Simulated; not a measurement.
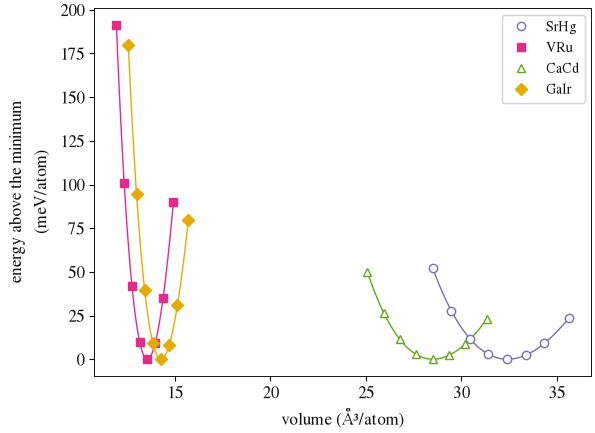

How it was computed, with an electronic-structure code: third-order Birch-Murnaghan fit to density functional energies at scaled volumes of the given relaxed cell, shape and atoms relaxed at each volume (as far as symmetry leaves them free); energies count from the fitted minimum; plane waves with PAW datasets, Γ-centred k mesh. Level: PBE, no spin polarisation.

- wave cutoff: 420 eV
- occupations: Gaussian
- smearing width: 0.1 eV

Caption: Energy above the minimum against volume, with one curve for each compound, for CaCd, GaIr, SrHg and VRu (all in space group Pm-3m (No. 221)).

Settings that differ: SrHg: k mesh 10×10×10; VRu: k mesh 14×14×14; CaCd: k mesh 12×12×12; GaIr: k mesh 14×14×14.

The fitted equilibrium volumes, smallest first, are VRu 13.56, GaIr 14.28, CaCd 28.51, SrHg 32.41 Å³/atom. The fitted bulk moduli, smallest first, are SrHg 28, CaCd 31, GaIr 217, VRu 251 GPa.

Cost: 31 of the runs behind this (inputs of 2 atoms) took 1.9 to 46 s of wall time each (median 5.3 s), on 1 to 4 threads of various AMD EPYC and Arm Neoverse processors (where recorded). Some hosts were shared, and the program was a development build.
